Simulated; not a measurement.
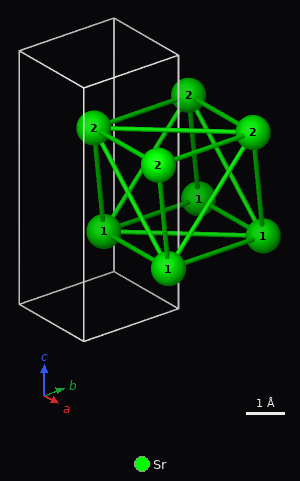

A scan of a crystal of Sr (P6_3/mmc): the cell is strained equally along x and y and separately along z, with the atoms kept at their fractional coordinates. x, y and z are the Cartesian axes of the input. The picture shows the reference cell. The picture is a ball-and-stick view of the cell of the calculation, repeated 2 × 2 × 1 with one cell outlined, seen slightly off an axis.

Theory: DFT r2SCAN, scalar-relativistic, plane waves, PAW. (plane-wave cutoff 500 eV; k-point mesh 12 × 12 × 8; occupations gaussian; smearing width 0.15 eV; no spin polarisation). Energies (free energies at the smearing named) are counted from the cell as listed in its source, which wasn't relaxed.

Input file:
```yaml
crystal:
  lattice:
    - [4.3100002207, 0.0, 0.0]
    - [-2.1550001104, 3.7325696814, 0.0]
    - [0.0, 0.0, 7.05]
  atoms:
    - { symbol: Sr, position: [0.3333333333, 0.6666666667, 0.25] }
    - { symbol: Sr, position: [0.6666666667, 0.3333333333, 0.75] }
basis:
  ecutwfc: 500
kpoints:
  mp_grid: { grid: [12, 12, 8] }
hamiltonian:
  xc: r2scan
scf:
  occupations: { method: gaussian, width: 0.15 }
output:
  forces: true
  stress: true
  eigenvalues: true
```

Run as
```bash
dft run input.yaml --threads 1 --pin off --max-ram 2560MiB --backend cpu --events-out ev --progress --plain --runs-dir out
```

What energies does the calculation give on a grid with rows −0.080, −0.040, 0.000, 0.040, 0.080 and columns −0.080, −0.040, 0.000, 0.040, 0.080 (strain along x and y; strain along z)?

Answer. Rows: strain along x and y; columns: strain along z; values in meV/atom.

```csv
,−0.080,−0.040,0.000,0.040,0.080
−0.080,150.7,105.6,83.2,82.1,99.3
−0.040,74.7,37.5,19.7,20.3,37.1
0.000,39.3,11.3,0.0,4.8,23.7
0.040,38.1,18.6,14.7,24.6,47.1
0.080,64.7,53.0,56.0,71.4,97.8
```

In pairs of (strain along x and y; strain along z): the lowest computed point lies at (0.000, 0.000) (0.0 meV/atom), the highest at (−0.080, −0.080) (150.7 meV/atom). The valley is tilted: raising the in-plane strain is made harder by raising the strain along z. Over the ranges scanned the energy rises more along the first axis, the in-plane strain. The pressure runs from −1.9 GPa at (0.080, 0.080) to 4.3 GPa at (−0.080, −0.080).

Run times: 25 of the runs behind this (r2SCAN single point; inputs of 2 atoms) took 14 to 30 s of wall time each (median 18 s), on one thread of Arm Neoverse V2. The hosts were shared, and the program was a development build.
